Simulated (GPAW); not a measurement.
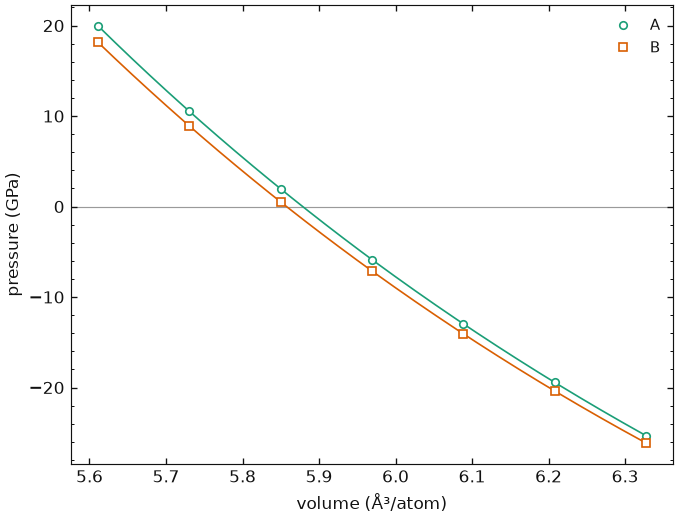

The plot gives the computed pressure against volume, with one curve for each functional, for BN (space group P6_3mc). The labels are replaced by letters. In alphabetical order the cases are: PBEsol; r2SCAN.

Computed with GPAW 26.7.0: PAW DFT in plane waves, on a grid or in atomic orbitals, no spin polarisation; energies at scaled volumes of the given cell, shape and fractions fixed, counted from the fit's minimum, third-order Birch-Murnaghan fit. All runs: no spin polarisation.

occupations Fermi–Dirac; smearing width 0.05 eV; wave cutoff 800 eV.

> Which letter stands for which functional?

A: r2SCAN; B: PBEsol.

Limits of the calculation: the fit and the printed pressures may not fully agree, or the minimum may lie near the end of the range (r2SCAN); the atomic fractions, and in a volume scan the shape, are frozen while scaling, which makes layered, chain and framework solids too stiff.

Wall-clock times with 4 atoms in the input: r2SCAN equation of state, 3.5 min on 4 MPI ranks of AMD EPYC 7R43 (Zen 3); PBEsol equation of state, 5 min on one thread of Intel Xeon Platinum 8259CL (Skylake/Cascade Lake). Each time covers all that its run computed. The hosts were shared with other jobs, which can slow a run.
